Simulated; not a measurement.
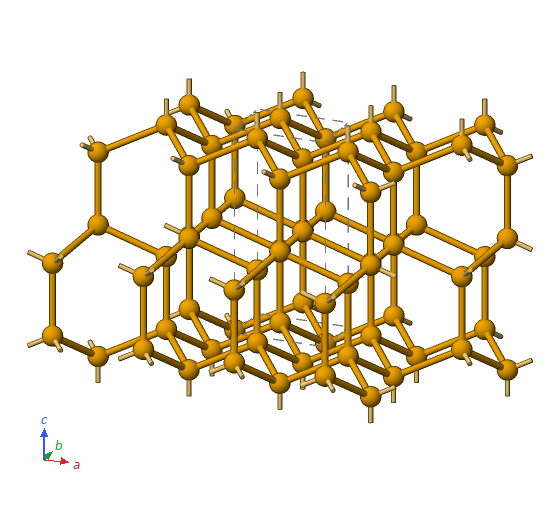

The picture shows a finite piece of the underlying net of a crystal structure, nodes on the atoms' positions. Nodes are coloured by topological kind. Edges to nodes outside the piece are drawn as stubs.

### What net is this?

A uninodal 4-connected, three-periodic net. It is the lon net, known from lonsdaleite, wurtzite and tridymite.

### Give point symbol and coordination sequence.

6^6, sequence 4, 12, 25, 44, 67, 96.

Origin of the net. CoO (space group P6_3mc, No. 186): the geometry relaxed with the program, DFT PBEsol, scalar-relativistic, plane waves, PAW. Bonds are taken as Co–O below 2.2 Å. The graph is simplified in the usual way: terminal and isolated atoms are pruned, two-connected atoms become edges. Co and O are 4-connected nodes.
